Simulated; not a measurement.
# Calculations on ScAl

Part 1: Relaxation

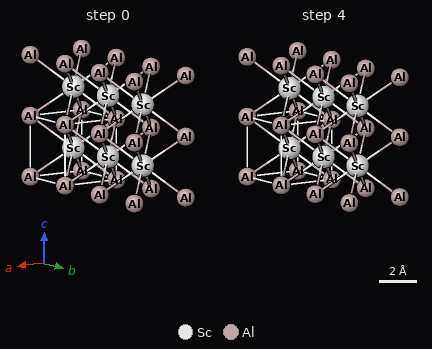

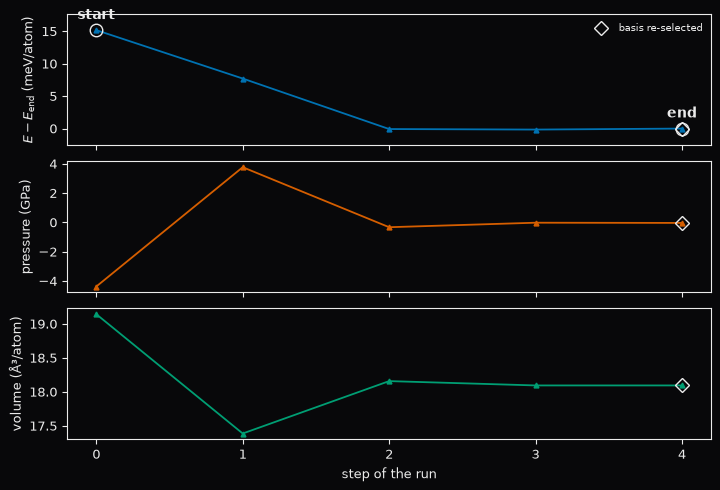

First and last geometry of a relaxation of solid ScAl (set up in Pm-3m), with the history of the run. A ball-and-stick model of the cell of the calculation, repeated 1 × 3 × 2 with one cell outlined, seen from a free direction.

Computed with DFT LDA, scalar-relativistic, plane waves, PAW.

The input:
```yaml
crystal:
  lattice:
    - [3.37034897, 0.0, 0.0]
    - [0.0, 3.37034897, 0.0]
    - [0.0, 0.0, 3.37034897]
  atoms:
    - { symbol: Sc, position: [0.5, 0.5, 0.5] }
    - { symbol: Al, position: [0.0, 0.0, 0.0] }
basis:
  ecutwfc: 420
kpoints:
  mp_grid: { grid: [12, 12, 12] }
hamiltonian:
  xc: lda
scf:
  occupations: { method: gaussian, width: 0.1 }
output:
  forces: true
  stress: true
  eigenvalues: true
  write_density: true
  write_potential: true
  elf: true
  volumetric_format: npy
relax:
  adjacent_minimum: "off"
  f_tol: 0.005
  max_steps: 80
  cell: { stress_tol: 0.05 }
```

Launched with:
```bash
dft run input.yaml --threads 1 --pin off --max-ram 3072MiB --backend cpu --events-out ev --progress --plain --runs-dir out
```

**What do the curves and the structures tell?**

It converged. Over 3 accepted moves (4 points after the start) the energy falls by 15.2 meV per atom. All forces vanish by symmetry, so only the cell relaxes. The pressure goes from −4.37 to −0.03 GPa. The SCF was repeated once at an unchanged geometry on a basis and grid sized afresh for the cell, which shifted the energy by 0.2 meV per atom at most. The atoms keep their places relative to the cell (all moves are under 0.005 Å). Cell: a = b = c 3.370 → 3.308 Å (−1.9 %). Volume −5.5 %. Near-neighbour distances that change, for instance: Sc1–Sc1 3.370 → 3.308 Å, Sc1–Al2 2.919 → 2.865 Å. The space group stays Pm-3m (No. 221). Cost: 8.1 s on 1 thread of AMD EPYC 7R43 64-Core Processor (Zen 3) (shared host), peak memory 0.4 GiB.

Part 2: Relaxation

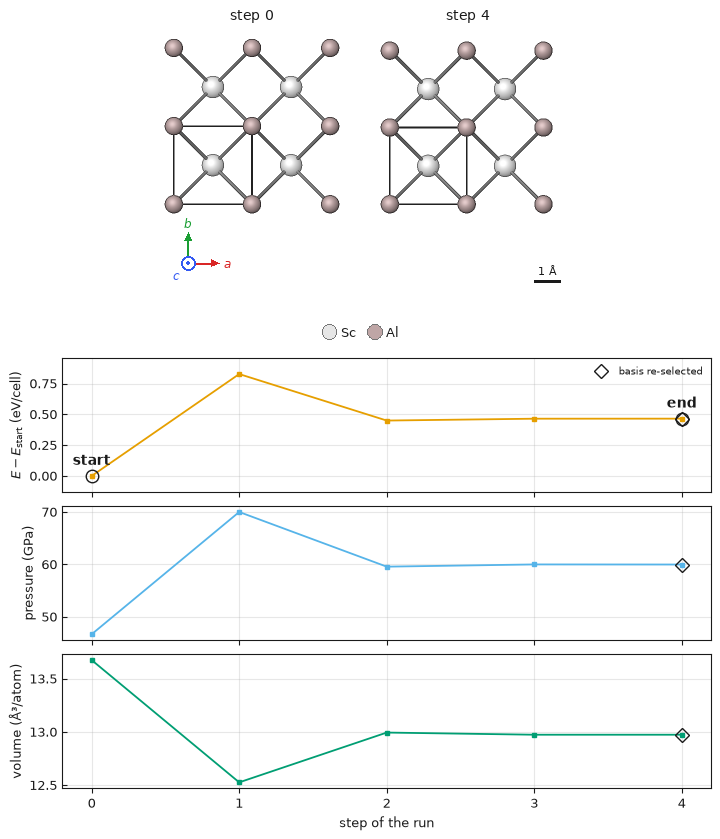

First and last geometry of a relaxation of solid ScAl (set up in Pm-3m), with the history of the run. A ball-and-stick model of the cell of the calculation, repeated 2 × 2 × 1 with one cell outlined, seen along the c axis.

Case: relaxed at 60 GPa.

Theory: DFT PBEsol, scalar-relativistic, plane waves, PAW. Set-up: plane-wave cutoff 420 eV; k-point mesh 14 × 14 × 14; occupations gaussian; smearing width 0.1 eV; target pressure 60 GPa; no spin polarisation; cell and atoms relaxed; force threshold 0.008 eV/Å; at most 50 steps.

### Did the run converge, and what did it change?

It converged. Over 3 accepted moves (4 points after the start) the energy rises by 0.465 eV per cell of the calculation. With the target pressure of 60 GPa, the enthalpy E + pV changes by −60.4 meV per cell of the calculation. All forces vanish by symmetry, so only the cell relaxes. The pressure goes from 46.67 to 59.97 GPa. The SCF was repeated once at an unchanged geometry on a basis and grid sized afresh for the cell, which shifted the energy by 0.4 meV per cell of the calculation at most. The atoms keep their places relative to the cell (all moves are under 0.005 Å). Cell: a = b = c 3.013 → 2.961 Å (−1.7 %). Volume −5.1 %. Among the contacts that change: Sc–Sc 3.013 → 2.961 Å, Al–Sc 2.609 → 2.564 Å. The space group stays Pm-3m (No. 221).

| step | E − E(0), meV/atom | pressure, GPa | volume, Å³/atom | note |
| --- | --- | --- | --- | --- |
| 0 | 0.00 | 46.67 | 13.675 |  |
| 1 | 413.34 | 70.00 | 12.526 |  |
| 2 | 224.70 | 59.56 | 12.994 |  |
| 3 | 232.23 | 59.99 | 12.974 |  |
| 4 | 232.43 | 59.97 | 12.974 | same geometry, new basis |

Part 3: Series

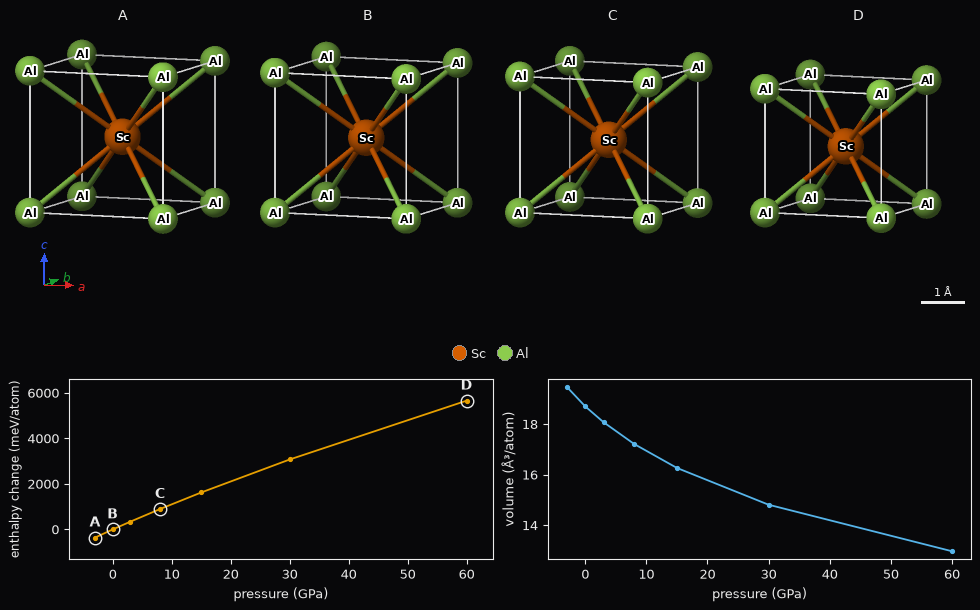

Members of a series of calculations on a crystal of ScAl (set up in Pm-3m), marked on the first curve. The picture is a ball-and-stick view of the cell of the calculation, seen slightly off an axis.

Method: DFT PBEsol, scalar-relativistic, plane waves, PAW. (plane-wave cutoff 420 eV; occupations gaussian; smearing width 0.1 eV; no spin polarisation) The k-mesh is chosen for each cell (12×12×12, 14×14×14).

How does the crystal respond to pressure?

The structure is relaxed at several pressures. A (pressure −3.0 GPa): enthalpy change −357 meV/atom, volume 19.47 Å³ per atom. B (pressure 0.0 GPa): enthalpy change 0.0 meV/atom, volume 18.70 Å³ per atom. C (pressure 8.0 GPa): enthalpy change 894 meV/atom, volume 17.22 Å³ per atom. D (pressure 60.0 GPa): enthalpy change 5661 meV/atom, volume 12.97 Å³ per atom. The rest compares A with D. Cell: a = b = c 3.390 → 2.961 Å (−12.7 %). Volume −33.4 %. Among the bonded contacts that change: Al–Sc 2.935 → 2.564 Å.
